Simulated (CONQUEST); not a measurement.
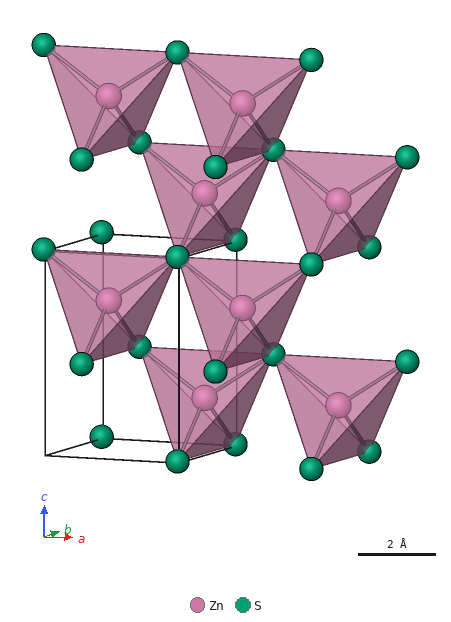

Figure 1. The input geometry (polyhedral view of the cell of the calculation, repeated 2 × 1 × 2, seen slightly off an axis; polyhedra are completed across the faces of the cell).

## Run report: ZnS, converge calculation (part 1 of 2)

ZnS (4 atoms in the cell), computed with Kohn-Sham DFT of a periodic cell, PBE, PseudoDojo NC PBE, no spin polarisation (CONQUEST 1.3).

The structure derives from an entry of the Crystallography Open Database. It belongs to a series of runs on one base structure; here: l_range = 10.

### Input
```
IO.Title ZnS
IO.Coordinates coords.dat
IO.FractionalAtomicCoords T
IO.Iprint 2
IO.Iprint_init 1
General.NumberOfSpecies 2
General.PseudopotentialType hamann
AtomMove.TypeOfRun static
AtomMove.FullStress T
Grid.GridCutoff 120
DM.SolutionMethod ordern
DM.L_range 10
DM.LVariations 60
minE.LTolerance 1e-6
minE.SCTolerance 1e-5
SC.MaxIters 100
IO.AtomChargeOutput T
%block ChemicalSpeciesLabel
1 65.390 Zn
2 32.070 S
%endblock
```

Launched with:
```bash
OMP_NUM_THREADS=1 Conquest
```

### Log
```
Simulation cell dimensions:     7.2210 a0 x     7.2210 a0 x    10.2121 a0

      Atomic coordinates (a0)
         Atom         X         Y         Z  Species
            1    3.3637    0.1582    7.9000        1
            2    6.9742    3.7687    2.7940        1
            3    3.5755    3.5125    5.1980        2
            4    7.1860    7.1230    0.0920        2
        This calculation includes non-local pseudopotentials,
         with a maximum core radius of      6.25288158

WARNING: S range greater than L !     13.238556838833     10.000000000000

    Job title: ZnS
    Job to be run: static calculation

    Ground state search:
      Support functions represented with PAO basis
      1:1 PAO to SF mapping
      Non-spin-polarised electrons
      Solving for the K matrix using order N with LNV

    Integration grid size:     36 x   36 x   60

    Integration grid spacing:  0.201 a0 x 0.201 a0 x 0.170 a0

    Number of species:  2
    --------------------------------------------------------
    |   #  mass (au)  Charge (e)  SF Rad (a0)  NSF  Label  |
    --------------------------------------------------------
    |   1     65.390      20.000        6.619   10  Zn     |
    |   2     32.070       6.000        6.419    4  S      |
    --------------------------------------------------------
          SCF tolerance:                 0.00001000
          SCF iterations:               100
          O(N) tolerance:                0.00000100
          O(N) iterations:               60

          Density Matrix range  = 10.0000 a0

    The functional used will be GGA PBE96

           radial cut-off to be used is taken to be max PAO cut-off radius for this species:    6.252882

           greatest ang. mom. for making density from PAOs:  2

           radial cut-off to be used is taken to be max PAO cut-off radius for this species:    6.083497

           greatest ang. mom. for making density from PAOs:  1
    Minimum blocs/proc is     1215. Maximum blocs/proc is     1215
    set_atom_dens: In set_atomic_density, electrons :      52.000000000000
    InvS: starting loop
    InvS: Iter:   1   omega:      0.93037 deltaomega:      0.93037 R:      0.18228
    InvS: Iter:   2   omega:      0.86740 deltaomega:     -0.06297 R:      0.17601
    InvS: Iter:   3   omega:      0.75803 deltaomega:     -0.10937 R:      0.16454
    InvS: Iter:   4   omega:      0.58879 deltaomega:     -0.16924 R:      0.14501
    InvS: Iter:   5   omega:      0.37258 deltaomega:     -0.21620 R:      0.11535
    InvS: Iter:   6   omega:      0.17315 deltaomega:     -0.19944 R:      0.07864
    InvS: Iter:   7   omega:      0.06684 deltaomega:     -0.10631 R:      0.04886
    InvS: Iter:   8   omega:      0.03386 deltaomega:     -0.03298 R:      0.03478
    InvS: Iter:   9   omega:      0.01546 deltaomega:     -0.01840 R:      0.02350
    InvS: Iter:  10   omega:      0.00343 deltaomega:     -0.01203 R:      0.01107
    InvS: Iter:  11   omega:      0.00027 deltaomega:     -0.00316 R:      0.00312
    InvS: Iter:  12   omega:      0.00018 deltaomega:     -0.00010 R:      0.00252
    InvS: Iter:  13   omega:      0.00019 deltaomega:      0.00001 R:      0.00259
    InvS: truncation error reached after  13 iterations

    Screened ion int: energy:    -377.008150896246 Ha

    new_SC_potl: Starting.  Tolerance:  0.10000E-04

    PulayMixSC: Starting Pulay mixing, A_up =  0.500 A_dn =  0.500
    PulayMixSC: Spin non-polarised calculation.

    FindDM: tol:    0.0000010000  number of L iterations:    60
    InitMcW: electrons:       52.00 orbitals:       56.00
    InitMcW: SX is           27.993026
    InitMcW: SX/no is         0.999751
    InitMcW: mubar, lambda for spin = 1 are:        -1.220546        3.286903
    McWMin: iteration   1 energy for spin 1      -30.464883 Ha mid-point:         0.047616
    McWMin: rounding error found, spin:   1        0.047616      -30.464883        0.886218      -30.196809
    McWMin: after   2 iterations, energy is       -60.393618 Ha

    earlyDM: starting
    earlyDM: iteration:   1 Energy:       -61.644015 Ha Residual:     0.103501E+03
    earlyDM: dE        -1.807322 Ha linearity:         0.007586
    earlyDM: iteration:   2 Energy:       -63.571541 Ha Residual:     0.629351E+02
    earlyDM: transition to lateDM after   2 iterations
    lateDM:  iteration:   1 Energy:       -63.571541 Ha Residual:     0.360322E+02
    lateDM: R2 is     0.470012E+01
    lateDM: Residual before electron gradient correction:     0.535862E+01
    lateDM: New residual:     0.365321E+01
    lateDM:  iteration:   2 Energy:       -66.906920 Ha Residual:     0.365321E+01
    lateDM: R2 is     0.141098E+01
    lateDM: Residual before electron gradient correction:     0.102283E+01
    lateDM: New residual:     0.306718E+00
    lateDM:  iteration:   3 Energy:       -67.348307 Ha Residual:     0.306718E+00
    lateDM: R2 is     0.628487E+00
    lateDM: Residual before electron gradient correction:     0.920550E+00
    lateDM: New residual:     0.247141E+00
    lateDM:  iteration:   4 Energy:       -67.386649 Ha Residual:     0.247141E+00
    lateDM: R2 is     0.496243E+00
    lateDM: Residual before electron gradient correction:     0.819811E+00
    lateDM: New residual:     0.244237E+00
    lateDM:  iteration:   5 Energy:       -67.488433 Ha Residual:     0.244237E+00
    lateDM: R2 is     0.487895E+00
    lateDM: Residual before electron gradient correction:     0.544805E+00
    lateDM: New residual:     0.228253E+00
    lateDM:  iteration:   6 Energy:       -67.848869 Ha Residual:     0.228253E+00
    lateDM: R2 is     0.445984E+00
    lateDM: Residual before electron gradient correction:     0.342932E+00
    lateDM: New residual:     0.201184E+00
    lateDM:  iteration:   7 Energy:       -68.224584 Ha Residual:     0.201184E+00
    lateDM: R2 is     0.401129E+00
    lateDM: Residual before electron gradient correction:     0.685606E-01
    lateDM: New residual:     0.521884E-01
    lateDM:  iteration:   8 Energy:       -68.493462 Ha Residual:     0.521884E-01
    lateDM: R2 is     0.197605E+00
    lateDM: Residual before electron gradient correction:     0.414719E-01
    lateDM: New residual:     0.277943E-01
    lateDM:  iteration:   9 Energy:       -68.499044 Ha Residual:     0.277943E-01
    lateDM: R2 is     0.147881E+00
    lateDM: Residual before electron gradient correction:     0.222149E-01
    lateDM: New residual:     0.154063E-01
    lateDM:  iteration:  10 Energy:       -68.517529 Ha Residual:     0.154063E-01
    lateDM: R2 is     0.114820E+00
    lateDM: Residual before electron gradient correction:     0.153007E-01
    lateDM: New residual:     0.986922E-02
    lateDM:  iteration:  11 Energy:       -68.527858 Ha Residual:     0.986922E-02
    lateDM: R2 is     0.917987E-01
    lateDM: Residual before electron gradient correction:     0.108434E-01
    lateDM: New residual:     0.625066E-02
    lateDM:  iteration:  12 Energy:       -68.535665 Ha Residual:     0.625066E-02
    lateDM: R2 is     0.703784E-01
    lateDM: Residual before electron gradient correction:     0.706621E-02
    lateDM: New residual:     0.367032E-02
    lateDM:  iteration:  13 Energy:       -68.542208 Ha Residual:     0.367032E-02
    lateDM: R2 is     0.551986E-01
    lateDM: Residual before electron gradient correction:     0.467586E-02
    lateDM: New residual:     0.219636E-02
    lateDM:  iteration:  14 Energy:       -68.545898 Ha Residual:     0.219636E-02
    lateDM: R2 is     0.414069E-01
    lateDM: Residual before electron gradient correction:     0.290187E-02
    lateDM: New residual:     0.136375E-02
    lateDM:  iteration:  15 Energy:       -68.548348 Ha Residual:     0.136375E-02
    lateDM: R2 is     0.332636E-01
    lateDM: Residual before electron gradient correction:     0.163236E-02
    lateDM: New residual:     0.774983E-03
    lateDM:  iteration:  16 Energy:       -68.549854 Ha Residual:     0.774983E-03
    lateDM: R2 is     0.260535E-01
    lateDM: Residual before electron gradient correction:     0.116555E-02
    lateDM: New residual:     0.563191E-03
    lateDM:  iteration:  17 Energy:       -68.550398 Ha Residual:     0.563191E-03
    lateDM: R2 is     0.216824E-01
    lateDM: Residual before electron gradient correction:     0.653061E-03
    lateDM: New residual:     0.344949E-03
    lateDM:  iteration:  18 Energy:       -68.551024 Ha Residual:     0.344949E-03
    lateDM: R2 is     0.166320E-01
    lateDM: Residual before electron gradient correction:     0.361969E-03
    lateDM: New residual:     0.201497E-03
    lateDM:  iteration:  19 Energy:       -68.551366 Ha Residual:     0.201497E-03
    lateDM: R2 is     0.123928E-01
    lateDM: Residual before electron gradient correction:     0.228889E-03
    lateDM: New residual:     0.123214E-03
    lateDM:  iteration:  20 Energy:       -68.551536 Ha Residual:     0.123214E-03
    lateDM: R2 is     0.955878E-02
    lateDM: Residual before electron gradient correction:     0.146199E-03
    lateDM: New residual:     0.693279E-04
    lateDM:  iteration:  21 Energy:       -68.551660 Ha Residual:     0.693279E-04
    lateDM: R2 is     0.749174E-02
    lateDM: Residual before electron gradient correction:     0.102369E-03
    lateDM: New residual:     0.386032E-04
    lateDM:  iteration:  22 Energy:       -68.551720 Ha Residual:     0.386032E-04
    lateDM: R2 is     0.558132E-02
    lateDM: Residual before electron gradient correction:     0.808653E-04
    lateDM: New residual:     0.239900E-04
    lateDM:  iteration:  23 Energy:       -68.551749 Ha Residual:     0.239900E-04
    lateDM: R2 is     0.441875E-02
    lateDM: Residual before electron gradient correction:     0.676222E-04
    lateDM: New residual:     0.154003E-04
    lateDM:  iteration:  24 Energy:       -68.551769 Ha Residual:     0.154003E-04
    lateDM: R2 is     0.370207E-02
    lateDM: Residual before electron gradient correction:     0.582766E-04
    lateDM: New residual:     0.894610E-05
    lateDM:  iteration:  25 Energy:       -68.551783 Ha Residual:     0.894610E-05
    lateDM: R2 is     0.260964E-02
    lateDM: Residual before electron gradient correction:     0.547008E-04
    lateDM: New residual:     0.573458E-05
    lateDM:  iteration:  26 Energy:       -68.551791 Ha Residual:     0.573458E-05
    lateDM: R2 is     0.215184E-02
    lateDM: Residual before electron gradient correction:     0.533884E-04
    lateDM: New residual:     0.378472E-05
    lateDM:  iteration:  27 Energy:       -68.551796 Ha Residual:     0.378472E-05
    lateDM: R2 is     0.177201E-02
    lateDM: Residual before electron gradient correction:     0.527747E-04
    lateDM: New residual:     0.263067E-05
    lateDM:  iteration:  28 Energy:       -68.551800 Ha Residual:     0.263067E-05
    lateDM: R2 is     0.149629E-02
    lateDM: Residual before electron gradient correction:     0.520766E-04
    lateDM: New residual:     0.177442E-05
    lateDM:  iteration:  29 Energy:       -68.551803 Ha Residual:     0.177442E-05
    lateDM: R2 is     0.124026E-02
    lateDM: Residual before electron gradient correction:     0.515410E-04
    lateDM: New residual:     0.116345E-05
    lateDM:  iteration:  30 Energy:       -68.551805 Ha Residual:     0.116345E-05
    lateDM: R2 is     0.999519E-03
    lateDM: Residual before electron gradient correction:     0.513211E-04
    lateDM: New residual:     0.789943E-06

    lateDM: reached residual of     0.789943E-06 after  30 iterations

          Harris-Foulkes Energy            :      -440.098210160191911 Ha
          (TS=0 as O(N) or entropic contribution is negligible)
          DFT Total Energy                 :      -439.923249821830382 Ha
          Total number of electrons        :        51.999999999999922
    PulayMixSC: Pulay iteration     1 residual:              0.32554E-02

    FindDM: tol:    0.0000010000  number of L iterations:    60
```
